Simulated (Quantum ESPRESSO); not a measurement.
## Run report: TaS2, band-structure run (part 2 of 2)

Continued. System: TaS2 (6 atoms in the cell). Method: Kohn-Sham DFT of a periodic cell, PBE, spin-orbit coupling, PseudoDojo 0.4 FR PBE standard, no spin polarisation (Quantum ESPRESSO 7.5); cutoff 789.13 eV, 9×9×3 k-mesh, fermi-dirac of 0.05 eV. The structure derives from a Materials Project entry.

Geometry of the input (Å; fractional positions):
```
3.3385  0.0000  0.0000
-1.6693  2.8912  0.0000
0.0000  0.0000  12.5511
Ta 0.0000  0.0000  0.7500
Ta 0.0000  0.0000  0.2500
S  0.3333  0.6667  0.3735
S  0.6667  0.3333  0.8735
S  0.6667  0.3333  0.6265
S  0.3333  0.6667  0.1265
```

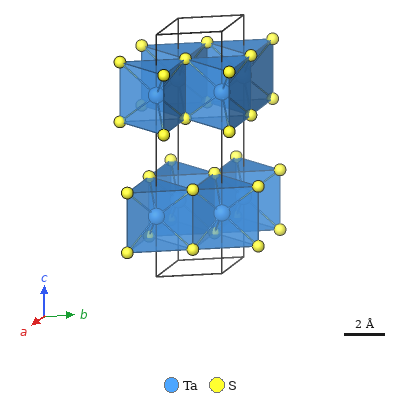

**Figure 1.** The structure (polyhedral view of the cell of the calculation, seen slightly off an axis; polyhedra are completed across the faces of the cell). An atom can appear more than once, as a periodic image.

**The program's output, continued**
```
   -58.8701 -58.8701 -58.8701 -58.8701 -31.7305 -31.7305 -31.7305 -31.7305
   -23.0654 -23.0654 -23.0653 -23.0653 -22.9690 -22.9690 -22.9690 -22.9690
    -5.0006  -5.0006  -4.9192  -4.9192  -3.5528  -3.5528  -3.4056  -3.4056
     3.3084   3.3084   3.7283   3.7283   5.9196   5.9196   5.9379   5.9379
     6.5461   6.5461   6.5924   6.5924   6.6194   6.6194   6.9550   6.9550
     7.3012   7.3012   7.3260   7.3260   7.7019   7.7019   8.1311   8.1311
     9.8300   9.8300  10.0590  10.0590  11.9411  11.9411  12.0141  12.0141
    12.1921  12.1921  12.2474  12.2474  12.3018  12.3018  12.4129  12.4129
    12.5912  12.5912  12.6572  12.6572

          k = 0.0000 0.3254 0.0000 (  6115 PWs)   bands (ev):

   -58.8661 -58.8661 -58.8661 -58.8661 -31.7472 -31.7472 -31.7472 -31.7472
   -23.0963 -23.0963 -23.0962 -23.0962 -23.0172 -23.0172 -23.0172 -23.0172
    -4.5770  -4.5770  -4.4219  -4.4219  -3.4747  -3.4747  -3.2281  -3.2281
     3.6342   3.6342   4.4327   4.4327   4.9532   4.9532   5.0546   5.0546
     5.6128   5.6128   6.1492   6.1492   6.7297   6.7297   6.7933   6.7933
     6.9374   6.9374   6.9865   6.9865   7.3642   7.3642   8.3213   8.3213
     9.0718   9.0718   9.2966   9.2966  11.6634  11.6634  11.9579  11.9579
    12.1768  12.1768  12.2939  12.2939  12.6925  12.6925  12.7556  12.7556
    13.2261  13.2261  13.4130  13.4130

          k = 0.0000 0.3254 0.1124 (  6104 PWs)   bands (ev):

   -58.8661 -58.8661 -58.8661 -58.8661 -31.7472 -31.7472 -31.7472 -31.7472
   -23.0963 -23.0963 -23.0962 -23.0962 -23.0172 -23.0172 -23.0172 -23.0172
    -4.5434  -4.5434  -4.4668  -4.4668  -3.4075  -3.4075  -3.2852  -3.2852
     3.7893   3.7893   4.1701   4.1701   4.9686   4.9686   5.0135   5.0135
     5.8359   5.8359   6.0761   6.0761   6.7428   6.7428   6.7736   6.7736
     6.9546   6.9546   6.9788   6.9788   7.5530   7.5530   8.0195   8.0195
     9.1642   9.1642   9.2626   9.2626  11.8016  11.8016  11.9609  11.9609
    12.1427  12.1427  12.1901  12.1901  12.7253  12.7253  12.7538  12.7538
    13.2779  13.2779  13.3705  13.3705

          k = 0.0000 0.4881 0.0000 (  6089 PWs)   bands (ev):

   -58.8615 -58.8615 -58.8615 -58.8615 -31.7664 -31.7664 -31.7664 -31.7664
   -23.1687 -23.1687 -23.1687 -23.1687 -23.0323 -23.0323 -23.0323 -23.0323
    -3.9838  -3.9838  -3.8574  -3.8574  -3.2741  -3.2741  -3.0997  -3.0997
     3.6554   3.6554   3.8693   3.8693   4.7243   4.7243   4.8804   4.8804
     5.1118   5.1118   5.3152   5.3152   6.2473   6.2473   6.3239   6.3239
     7.0464   7.0464   7.3131   7.3131   7.3983   7.3983   8.0546   8.0546
     8.5318   8.5318   8.7255   8.7255  11.9814  11.9814  12.0950  12.0950
    12.3129  12.3129  12.6681  12.6681  12.9841  12.9841  13.3495  13.3495
    13.7892  13.7892  14.0759  14.0759

          k = 0.0000 0.4881 0.1124 (  6099 PWs)   bands (ev):

   -58.8615 -58.8615 -58.8615 -58.8615 -31.7664 -31.7664 -31.7664 -31.7664
   -23.1687 -23.1687 -23.1687 -23.1687 -23.0323 -23.0323 -23.0323 -23.0323
    -3.9570  -3.9570  -3.8949  -3.8949  -3.2248  -3.2248  -3.1387  -3.1387
     3.7187   3.7187   3.8280   3.8280   4.7050   4.7050   4.7699   4.7699
     5.2057   5.2057   5.3076   5.3076   6.2650   6.2650   6.3032   6.3032
     7.2256   7.2256   7.3427   7.3427   7.4036   7.4036   7.7713   7.7713
     8.6275   8.6275   8.7055   8.7055  12.0582  12.0582  12.1063  12.1063
    12.3163  12.3163  12.4752  12.4752  13.1516  13.1516  13.3080  13.3080
    13.8630  13.8630  14.0060  14.0060

          k = 0.0000 0.6508 0.0000 (  6102 PWs)   bands (ev):

   -58.8585 -58.8585 -58.8585 -58.8585 -31.7790 -31.7790 -31.7790 -31.7790
   -23.2222 -23.2222 -23.2222 -23.2222 -23.0345 -23.0345 -23.0345 -23.0345
    -3.5258  -3.5258  -3.4529  -3.4529  -3.1224  -3.1224  -3.0189  -3.0189
     3.1940   3.1940   3.2946   3.2946   4.4230   4.4230   4.7749   4.7749
     5.0416   5.0416   5.1633   5.1633   5.9777   5.9777   6.0590   6.0590
     6.9376   6.9376   7.5031   7.5031   7.6020   7.6020   7.9305   7.9305
     8.5318   8.5318   8.7807   8.7807  12.3816  12.3816  12.4106  12.4106
    12.7364  12.7364  12.8802  12.8802  13.1655  13.1655  13.7198  13.7198
    14.0452  14.0452  14.2826  14.2838

          k = 0.0000 0.6508 0.1124 (  6104 PWs)   bands (ev):

   -58.8585 -58.8585 -58.8585 -58.8585 -31.7790 -31.7790 -31.7790 -31.7790
   -23.2222 -23.2222 -23.2222 -23.2222 -23.0345 -23.0345 -23.0345 -23.0345
    -3.5104  -3.5104  -3.4747  -3.4747  -3.0930  -3.0930  -3.0419  -3.0419
     3.2244   3.2244   3.2748   3.2748   4.4670   4.4670   4.6234   4.6234
     5.1151   5.1151   5.1693   5.1693   5.9968   5.9968   6.0373   6.0373
     7.1390   7.1390   7.5022   7.5022   7.5575   7.5575   7.7023   7.7023
     8.6433   8.6433   8.7492   8.7492  12.3895  12.3895  12.4042  12.4042
    12.7592  12.7592  12.8274  12.8274  13.2746  13.2746  13.5180  13.5180
    14.1285  14.1285  14.3193  14.3193

          k = 0.1409 0.2440 0.0000 (  6113 PWs)   bands (ev):

   -58.8673 -58.8673 -58.8673 -58.8673 -31.7427 -31.7427 -31.7416 -31.7416
   -23.0815 -23.0815 -23.0806 -23.0806 -23.0113 -23.0113 -23.0062 -23.0062
    -4.7216  -4.7216  -4.5617  -4.5617  -3.5235  -3.5235  -3.2608  -3.2608
     3.5019   3.5019   4.3499   4.3499   5.2209   5.2209   5.2823   5.2823
     5.8795   5.8795   6.4356   6.4356   6.6837   6.6837   6.7107   6.7107
     6.8127   6.8127   6.8674   6.8674   7.6625   7.6625   8.4667   8.4667
     9.3035   9.3035   9.5061   9.5061  11.6415  11.6415  11.9697  11.9697
    12.0927  12.0927  12.1170  12.1170  12.4401  12.4401  12.6996  12.6996
    13.1091  13.1091  13.3401  13.3401

          k = 0.1409 0.2440 0.1124 (  6115 PWs)   bands (ev):

   -58.8673 -58.8673 -58.8673 -58.8673 -31.7427 -31.7427 -31.7416 -31.7416
   -23.0815 -23.0815 -23.0806 -23.0806 -23.0113 -23.0113 -23.0062 -23.0062
    -4.6874  -4.6874  -4.6070  -4.6070  -3.4525  -3.4525  -3.3221  -3.3221
     3.6664   3.6664   4.0703   4.0703   5.2274   5.2274   5.2744   5.2744
     6.1318   6.1318   6.3933   6.3933   6.6756   6.6756   6.7047   6.7047
     6.7808   6.7808   6.8651   6.8651   7.7989   7.7989   8.1868   8.1868
     9.3838   9.3838   9.4889   9.4889  11.7517  11.7517  11.9665  11.9665
    12.0534  12.0534  12.1169  12.1169  12.4829  12.4829  12.6109  12.6109
    13.1444  13.1444  13.3272  13.3272

          k = 0.1409 0.4067 0.0000 (  6102 PWs)   bands (ev):

   -58.8630 -58.8630 -58.8630 -58.8630 -31.7616 -31.7616 -31.7586 -31.7586
   -23.1391 -23.1391 -23.1318 -23.1318 -23.0393 -23.0393 -23.0358 -23.0358
    -4.1937  -4.1937  -4.0457  -4.0457  -3.3411  -3.3411  -3.1394  -3.1394
     3.9011   3.9011   4.3081   4.3081   4.6586   4.6586   4.9442   4.9442
     5.2595   5.2595   5.5464   5.5464   6.0508   6.0508   6.3541   6.3541
     6.8572   6.8572   7.0617   7.0617   7.5007   7.5007   8.2033   8.2033
     8.7673   8.7673   8.9513   8.9513  11.5708  11.5708  12.0308  12.0308
    12.3190  12.3190  12.4424  12.4424  12.8432  12.8432  12.9564  12.9564
    13.8621  13.8621  14.0169  14.0169

          k = 0.1409 0.4067 0.1124 (  6108 PWs)   bands (ev):

   -58.8630 -58.8630 -58.8630 -58.8630 -31.7616 -31.7616 -31.7586 -31.7586
   -23.1391 -23.1391 -23.1318 -23.1318 -23.0393 -23.0393 -23.0358 -23.0358
    -4.1672  -4.1672  -4.0836  -4.0836  -3.2848  -3.2848  -3.1849  -3.1849
     4.0101   4.0101   4.2332   4.2332   4.6538   4.6538   4.7415   4.7415
     5.4325   5.4325   5.5410   5.5410   6.1307   6.1307   6.2874   6.2874
     6.8620   6.8620   7.0539   7.0539   7.6536   7.6536   7.9988   7.9988
     8.7899   8.7899   8.9485   8.9485  11.6848  11.6848  11.9997  11.9997
    12.3055  12.3055  12.3586  12.3586  12.8945  12.8945  12.9480  12.9480
    13.8715  13.8715  14.0060  14.0060

          k = 0.1409 0.5694 0.0000 (  6101 PWs)   bands (ev):

   -58.8592 -58.8592 -58.8592 -58.8592 -31.7782 -31.7782 -31.7737 -31.7737
   -23.2069 -23.2069 -23.1907 -23.1907 -23.0457 -23.0457 -23.0457 -23.0457
    -3.6638  -3.6638  -3.5371  -3.5371  -3.1558  -3.1558  -3.0290  -3.0290
     3.5321   3.5321   3.6369   3.6369   4.5482   4.5482   4.7887   4.7887
     4.9581   4.9581   5.2119   5.2119   5.8984   5.8984   6.1455   6.1455
     6.8060   6.8060   7.0725   7.0725   7.1896   7.1896   7.9082   7.9082
     8.6529   8.6529   8.9224   8.9224  11.9978  11.9978  12.3639  12.3639
    12.6377  12.6377  12.8279  12.8279  13.1205  13.1205  13.4838  13.4838
    14.0788  14.0788  14.3139  14.3139

          k = 0.1409 0.5694 0.1124 (  6082 PWs)   bands (ev):

   -58.8592 -58.8592 -58.8592 -58.8592 -31.7782 -31.7782 -31.7737 -31.7737
   -23.2069 -23.2069 -23.1907 -23.1907 -23.0457 -23.0457 -23.0457 -23.0457
    -3.6518  -3.6518  -3.5579  -3.5579  -3.1194  -3.1194  -3.0567  -3.0567
     3.5641   3.5641   3.6197   3.6197   4.5624   4.5624   4.6664   4.6664
     5.0581   5.0581   5.1791   5.1791   5.9715   5.9715   6.0913   6.0913
     6.8200   6.8200   7.0484   7.0484   7.3581   7.3581   7.7034   7.7034
     8.6965   8.6965   8.9223   8.9223  12.0900  12.0900  12.2830  12.2830
    12.6433  12.6433  12.7493  12.7493  13.2684  13.2684  13.4423  13.4423
    14.0649  14.0649  14.1896  14.1896

          k = 0.1409 0.7321 0.0000 (  6106 PWs)   bands (ev):

   -58.8577 -58.8577 -58.8577 -58.8577 -31.7848 -31.7848 -31.7796 -31.7796
   -23.2344 -23.2344 -23.2150 -23.2150 -23.0481 -23.0481 -23.0470 -23.0470
    -3.4283  -3.4283  -3.3167  -3.3167  -3.0705  -3.0705  -2.9905  -2.9905
     3.2951   3.2951   3.3798   3.3798   4.2686   4.2686   4.5214   4.5214
     5.1011   5.1011   5.1809   5.1809   5.9053   5.9053   6.0797   6.0797
     6.7810   6.7810   7.0307   7.0307   7.1107   7.1107   7.7884   7.7884
     8.7830   8.7830   9.1127   9.1127  12.2057  12.2057  12.4400  12.4400
    12.7783  12.7783  13.2416  13.2416  13.4461  13.4461  13.7635  13.7635
    13.8385  13.8385  14.3744  14.3752

          k = 0.1409 0.7321 0.1124 (  6098 PWs)   bands (ev):

   -58.8577 -58.8577 -58.8577 -58.8577 -31.7848 -31.7848 -31.7796 -31.7796
   -23.2344 -23.2344 -23.2150 -23.2150 -23.0481 -23.0481 -23.0470 -23.0470
    -3.4253  -3.4253  -3.3243  -3.3243  -3.0482  -3.0482  -3.0084  -3.0084
     3.3107   3.3107   3.3752   3.3752   4.3069   4.3069   4.4295   4.4295
     5.1165   5.1165   5.1923   5.1923   5.9481   5.9481   6.0364   6.0364
     6.8177   6.8177   7.0742   7.0742   7.2058   7.2058   7.5724   7.5724
     8.8407   8.8407   9.1063   9.1063  12.2091  12.2091  12.4408  12.4408
    12.7942  12.7942  13.2435  13.2435  13.5025  13.5025  13.6800  13.6800
    13.8152  13.8152  13.9972  13.9972

          k = 0.2818 0.4881 0.0000 (  6072 PWs)   bands (ev):

   -58.8595 -58.8595 -58.8595 -58.8595 -31.7778 -31.7778 -31.7716 -31.7716
   -23.1932 -23.1932 -23.1684 -23.1684 -23.0604 -23.0604 -23.0582 -23.0582
    -3.7232  -3.7232  -3.5684  -3.5684  -3.1660  -3.1660  -3.0294  -3.0294
     3.8389   3.8389   3.9864   3.9864   4.6815   4.6815   4.7048   4.7048
     4.8510   4.8510   5.2661   5.2661   5.7425   5.7425   6.1220   6.1220
     6.3640   6.3640   6.5415   6.5415   7.4206   7.4206   7.8883   7.8883
     8.7644   8.7644   9.0018   9.0018  11.7019  11.7019  12.4049  12.4049
    12.6477  12.6477  12.7673  12.7673  12.9203  12.9203  13.2560  13.2560
    14.3868  14.3868  14.4680  14.4680

          k = 0.2818 0.4881 0.1124 (  6096 PWs)   bands (ev):

   -58.8595 -58.8595 -58.8595 -58.8595 -31.7778 -31.7778 -31.7716 -31.7716
   -23.1932 -23.1932 -23.1684 -23.1684 -23.0604 -23.0604 -23.0582 -23.0582
    -3.7122  -3.7122  -3.5892  -3.5892  -3.1266  -3.1266  -3.0591  -3.0591
     3.8810   3.8810   3.9569   3.9569   4.6345   4.6345   4.6569   4.6569
     4.9806   4.9806   5.1689   5.1689   5.8726   5.8726   6.0525   6.0525
     6.3456   6.3456   6.5318   6.5318   7.5416   7.5416   7.7708   7.7708
     8.7724   8.7724   8.9988   8.9988  11.8401  11.8401  12.1933  12.1933
    12.6668  12.6668  12.7438  12.7438  13.0657  13.0657  13.2101  13.2101
    14.3603  14.3603  14.3971  14.3971

          k = 0.2818 0.6508 0.0000 (  6092 PWs)   bands (ev):

   -58.8572 -58.8572 -58.8572 -58.8572 -31.7885 -31.7885 -31.7800 -31.7800
   -23.2298 -23.2298 -23.1910 -23.1910 -23.0774 -23.0774 -23.0687 -23.0687
    -3.3901  -3.3901  -3.2181  -3.2181  -3.0281  -3.0281  -2.9607  -2.9607
     3.7489   3.7489   3.8573   3.8573   4.1322   4.1322   4.2205   4.2205
     5.0638   5.0638   5.3320   5.3320   5.6840   5.6840   5.9404   5.9404
     6.0811   6.0811   6.3029   6.3029   7.1343   7.1343   7.5404   7.5404
     9.0904   9.0904   9.3737   9.3737  11.7633  11.7633  11.9152  11.9152
    12.9045  12.9045  13.2650  13.2650  13.4662  13.4662  13.5961  13.5961
    14.3677  14.3677  14.7427  14.7428

          k = 0.2818 0.6508 0.1124 (  6081 PWs)   bands (ev):

   -58.8572 -58.8572 -58.8572 -58.8572 -31.7885 -31.7885 -31.7800 -31.7800
   -23.2298 -23.2298 -23.1910 -23.1910 -23.0774 -23.0774 -23.0687 -23.0687
    -3.3886  -3.3886  -3.2241  -3.2241  -3.0091  -3.0091  -2.9753  -2.9753
     3.7673   3.7673   3.8482   3.8482   4.1408   4.1408   4.1884   4.1884
     5.1220   5.1220   5.2670   5.2670   5.7153   5.7153   6.0010   6.0010
     6.0583   6.0583   6.2272   6.2272   7.2437   7.2437   7.4444   7.4444
     9.1077   9.1077   9.3796   9.3796  11.7751  11.7751  11.8990  11.8990
    12.8878  12.8878  13.1623  13.1623  13.5628  13.5628  13.6610  13.6610
    14.3098  14.3098  14.4965  14.4965

          k = 0.4227 0.7321 0.0000 (  6066 PWs)   bands (ev):

   -58.8564 -58.8564 -58.8564 -58.8564 -31.7925 -31.7925 -31.7824 -31.7824
   -23.2365 -23.2365 -23.1830 -23.1830 -23.0984 -23.0984 -23.0804 -23.0804
    -3.2824  -3.2824  -3.0844  -3.0844  -2.9558  -2.9558  -2.9471  -2.9471
     3.9383   3.9383   3.9664   3.9664   4.1387   4.1387   4.3400   4.3400
     4.7457   4.7457   5.0376   5.0376   5.4109   5.4109   5.5757   5.5757
     6.0338   6.0338   6.4156   6.4156   7.1301   7.1301   7.1797   7.1797
     9.4625   9.4625   9.8093   9.8093  11.2360  11.2360  11.2776  11.2776
    13.2003  13.2003  13.2158  13.2158  13.6147  13.6147  13.8787  13.8787
    14.7861  14.7861  15.0311  15.0311

          k = 0.4227 0.7321 0.1124 (  6072 PWs)   bands (ev):

   -58.8564 -58.8564 -58.8564 -58.8564 -31.7925 -31.7925 -31.7824 -31.7824
   -23.2365 -23.2365 -23.1830 -23.1830 -23.0984 -23.0984 -23.0804 -23.0804
    -3.2824  -3.2824  -3.0844  -3.0844  -2.9558  -2.9558  -2.9471  -2.9471
     3.9298   3.9298   3.9589   3.9589   4.1808   4.1808   4.2855   4.2855
     4.7850   4.7850   5.1018   5.1018   5.3716   5.3716   5.5028   5.5028
     6.1294   6.1294   6.3257   6.3257   7.1428   7.1428   7.1971   7.1971
     9.4727   9.4727   9.8195   9.8195  11.2459  11.2459  11.2687  11.2687
    13.0092  13.0092  13.0828  13.0828  13.8699  13.8699  14.0940  14.0940
    14.6661  14.6661  14.9132  14.9132

     the Fermi energy is     8.9836 ev

!    total energy              =    -349.69147925 Ry
     estimated scf accuracy    <          3.7E-10 Ry
     smearing contrib. (-TS)   =      -0.00255835 Ry
     internal energy E=F+TS    =    -349.68892090 Ry

     The total energy is F=E-TS. E is the sum of the following terms:
     one-electron contribution =    -144.99646071 Ry
     hartree contribution      =      89.67264854 Ry
     xc contribution           =     -84.82740689 Ry
     ewald contribution        =    -209.53770183 Ry

     convergence has been achieved in  11 iterations

     Forces acting on atoms (cartesian axes, Ry/au):

     atom    1 type  1   force =     0.00000000    0.00000000    0.00000000
     atom    2 type  1   force =    -0.00000000   -0.00000000   -0.00000000
     atom    3 type  2   force =    -0.00000000    0.00000000    0.00761108
     atom    4 type  2   force =     0.00000000    0.00000000    0.00761108
     atom    5 type  2   force =     0.00000000   -0.00000000   -0.00761108
     atom    6 type  2   force =     0.00000000    0.00000000   -0.00761108

     Total force =     0.015222     Total SCF correction =     0.000061

     Computing stress (Cartesian axis) and pressure

          total   stress  (Ry/bohr**3)                   (kbar)     P=       14.23
   0.00005330  -0.00000000   0.00000000            7.84       -0.00        0.00
  -0.00000000   0.00005330   0.00000000           -0.00        7.84        0.00
   0.00000000   0.00000000   0.00018356            0.00        0.00       27.00

=------------------------------------------------------------------------------=
   JOB DONE.
=------------------------------------------------------------------------------=
```

**Key numbers**

```json
{"quantity": "outcome", "value": "converged"}
{"quantity": "space group (tolerance 0.01 Å)", "value": "P6₃/mmc (194)"}
{"quantity": "electrons treated", "value": "50"}
{"quantity": "free energy", "value": "−4757.7950 eV"}
{"quantity": "Fermi energy", "value": "8.984 eV"}
{"quantity": "gap on the k-point mesh", "value": "none (metallic)"}
{"quantity": "pressure", "value": "1.42 GPa"}
{"quantity": "largest force (length of the vector)", "value": "0.196 eV/Å"}
{"quantity": "hardware", "value": "1 thread of AMD EPYC (Zen 5), 24 GiB of memory available, shared host"}
{"quantity": "wall time", "value": "16 min"}
{"quantity": "peak memory", "value": "0.88 GiB"}
```
